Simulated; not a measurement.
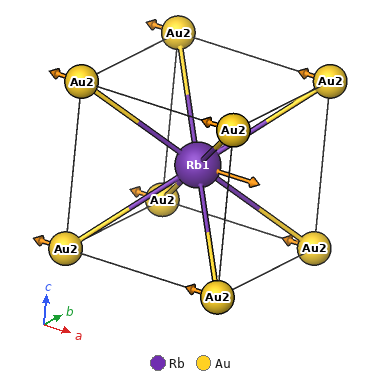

The system is RbAu (Pm-3m, No. 221; 2 atoms in the cell); the picture shows the reference structure; orange arrows give the pattern of the mode. 
- The energy is mapped over a normal mode and a strain (zone-centre modes of the 2-atom cell of this scan) (x, y and z along the cube axes).
- Coordinates scanned: (1) amplitude of mode 4 (84 cm⁻¹), largest displacement in the unstrained cell; (2) equal normal strain along x and y.
- Nothing is relaxed (the pattern is fixed in fractional coordinates).
- The grid has 7 × 7 points; 28 points were computed and 21 follow by symmetry.
- Points are written as (first, second).
- Energies: meV per cell, counted from the lowest grid point.
- Level of theory: DFT LDA, scalar-relativistic, plane waves, PAW. Settings: cutoff 420 eV, k-mesh 12×12×12, gaussian smearing 0.15 eV, no spin polarisation.

Its coordinates:

```yaml
crystal:
  lattice:
    - [3.90238, 0.00000, 0.00000]
    - [0.00000, 3.90238, 0.00000]
    - [0.00000, 0.00000, 3.90238]
  atoms:
    - { symbol: Rb, position: [0.50000, 0.50000, 0.50000] }
    - { symbol: Au, position: [0.00000, 0.00000, 0.00000] }
```

Range: amplitude of mode 4 (84 cm⁻¹), largest displacement in the unstrained cell from −0.193 to 0.193 Å; equal normal strain along x and y from −4.00 to 4.00 %.

What will the energy surface look like?

The lowest grid point is at (0.000 Å, 0.00 %). No other kind of well shows on this grid. The highest grid point, (−0.193 Å, −4.00 %), lies 105 meV above the lowest.

```tsv
second ↓, first →	−0.193	−0.129	−0.064	0.000	0.064	0.129	0.193
4.00	72	47	32	26	32	47	72
2.67	63	35	18	12	18	35	63
1.33	58	28	9	3	9	28	58
0.00	60	27	7	0	7	27	60
−1.33	67	32	10	3	10	32	67
−2.67	82	44	21	13	21	44	82
−4.00	105	64	39	31	39	64	105
```

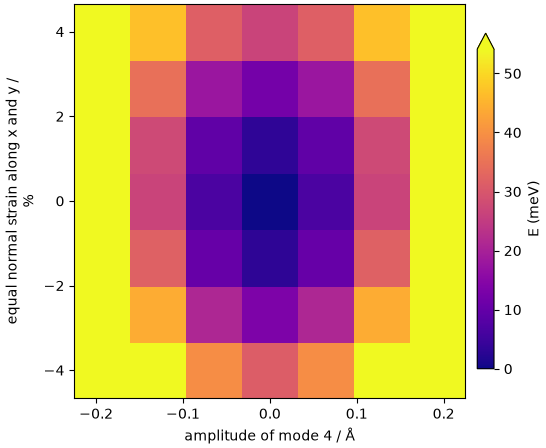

The picture shows one coloured cell a grid point, one colour for all values above the top of the scale.

The whole map (28 points run) took 22 min on 1 thread of Arm Neoverse N1 (shared host).
